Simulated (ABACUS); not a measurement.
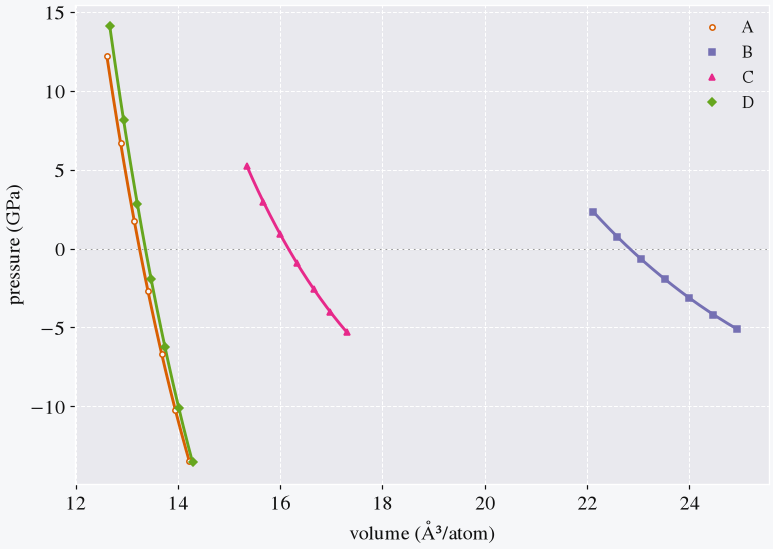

The picture above shows the pressure against volume, with one curve for each compound, for BaC₂, BaO₂, Si₂Mo and Si₂W (all in space group I4/mmm (No. 139)). The labels are replaced by letters.

How it was computed, with ABACUS 3.10.1: DFT in plane waves or numerical atomic orbitals with pseudopotentials, no spin polarisation; energies at scaled volumes of the given cell, shape and fractions fixed, counted from the fit's minimum, third-order Birch-Murnaghan fit. Level: PBEsol.

- occupations: Fermi–Dirac
- smearing width: 0.05 eV
- potentials: PseudoDojo NC SR 0.4.1 PBEsol standard

Which letter stands for which compound?

A: Si2Mo; B: BaC2; C: BaO2; D: Si2W.

Caveats: this release of the barium file is off (BaC2, BaO2); the atomic fractions, and in a volume scan the shape, are frozen while scaling, which makes layered, chain and framework solids too stiff.

Run times: 32 timed runs behind this (PBEsol equation of state; inputs of 3 atoms) took 19 s to 8.1 min of wall time each (median 58 s), on 4 MPI ranks of various AMD EPYC and Intel Xeon processors. Launch command: `OMP_NUM_THREADS=1 mpirun -np 4 abacus > log`. The hosts were shared with other jobs.
